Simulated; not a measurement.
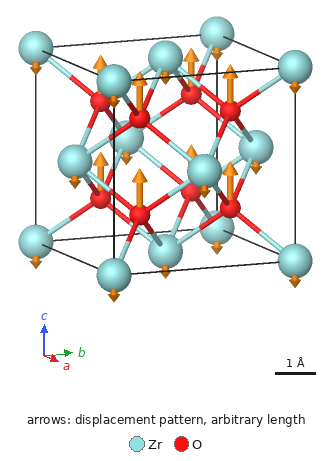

One vibrational mode of a crystal of ZrO₂ relaxed at 16 GPa at the zone centre. The orange arrows are the displacements of the atoms (eigenvector over the root of the mass), of arbitrary overall length and sign. Style: ball-and-stick. Shown: the conventional cell (4 times the calculation's cell), slightly off an axis. Lengths and directions refer to the drawn axes.

All numbers below come from an electronic-structure code, DFT PBEsol, scalar-relativistic, plane waves, PAW.

Input file:
```yaml
crystal:
  lattice:
    - [0.0, 2.4853383291, 2.4853383291]
    - [2.4853383291, 0.0, 2.4853383291]
    - [2.4853383291, 2.4853383291, 0.0]
  atoms:
    - { symbol: Zr, position: [0.0, 0.0, 0.0] }
    - { symbol: O, position: [0.25, 0.25, 0.25] }
    - { symbol: O, position: [0.75, 0.75, 0.75] }
basis:
  ecutwfc: 420
kpoints:
  mp_grid: { grid: [8, 8, 8] }
hamiltonian:
  xc: pbesol
scf:
  occupations: { method: fixed }
output:
  eigenvalues: true
phonons:
  method: dfpt
  dielectric: true
  rigid_motions: translations
  eigenvectors: true
```

Run as
```bash
dft run input.yaml --threads 1 --pin off --max-ram 3072MiB --backend cpu --events-out ev --progress --plain --runs-dir out
```

Frequencies are those without the non-analytic (LO–TO) term.

**Give the symmetry, activity and frequency of this mode.**

This is the T₁u mode (triply degenerate; one member of the set is drawn) at 307 cm⁻¹, the lowest optical level, infrared-active by symmetry. The O sublattice moves against the Zr sublattice, along c; the kinetic energy is shared as O 74 %, Zr 26 %. Its infrared intensity is 97 (D/Å)²/amu for the set. The value is the transverse one; the longitudinal partner lies at 694 cm⁻¹.

Cost: the PBEsol phonon run behind this took 6.9 s (wall time) on one thread of AMD EPYC 9R45 (Zen 5), with a peak memory of 0.56 GiB. The host was shared, and the program was a development build.
